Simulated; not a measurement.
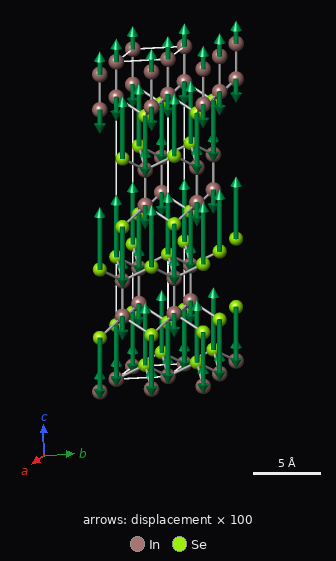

This is a relaxation of a crystal of InSe (set up in R3m). The starting structure is drawn; green arrows show the displacements (the part carried along by the change of the cell is left out), magnified 100 times.

Style: ball-and-stick. Shown: the conventional cell (3 times the calculation's cell), repeated 2 × 2 × 1 with one cell outlined, slightly off an axis. Lengths and directions refer to the drawn axes.

Case: volume × 0.94, shape and atoms relaxed.

Theory: DFT PBEsol, scalar-relativistic, plane waves, PAW. (plane-wave cutoff 420 eV; k-point mesh 12 × 12 × 12; occupations gaussian; smearing width 0.02 eV; no spin polarisation; cell relaxed at fixed volume; force threshold 0.01 eV/Å; at most 30 steps)

Question: Atoms of which element are displaced furthest, and by how much?

Answer: Selenium: up to 0.048 Å, against 0.019 Å for indium.

Question: What did the optimiser do to the structure, and how much energy did it gain?

Answer: The largest moves relative to the cell, 0.048 Å, are those of Se atoms. By element the largest moves are Se 0.048 Å, In 0.019 Å. The drawn cell changes at constant volume: a = b 3.948 → 3.964 Å (+0.4 %), c 24.516 → 24.313 Å (−0.8 %). Some distances before and after: In–Se 2.609 → 2.626 Å, In–In 2.738 → 2.752 Å. The space group stays R3m (No. 160). The energy falls by 2.5 meV per atom in 2 accepted moves (4 points after the start). Largest force component: 0.24 eV/Å at the start, 0.0054 eV/Å at the end. Pressure: 2.48 GPa at the start and 1.60 GPa at the end. The line search rejected the trial step at point 1 of the run, counted from 0. The SCF was repeated once at an unchanged geometry on a basis and grid sized afresh for the cell, which shifted the energy by less than 0.05 meV per atom at most.

Limits of the set-up: without a dispersion correction the spacing of layers or molecules that only dispersion holds together is unreliable.

Cost: the PBEsol fixed-volume relaxation behind this (4 atoms in its input) needed 2.6 min of wall time on one thread of Intel Xeon 6975P-C (Granite Rapids), with a peak memory of 0.83 GiB. The command was `dft run input.yaml --threads 1 --pin off --max-ram 2560MiB --backend cpu --events-out ev --progress --plain --runs-dir out`. The host was shared with other jobs. The program was a development build.
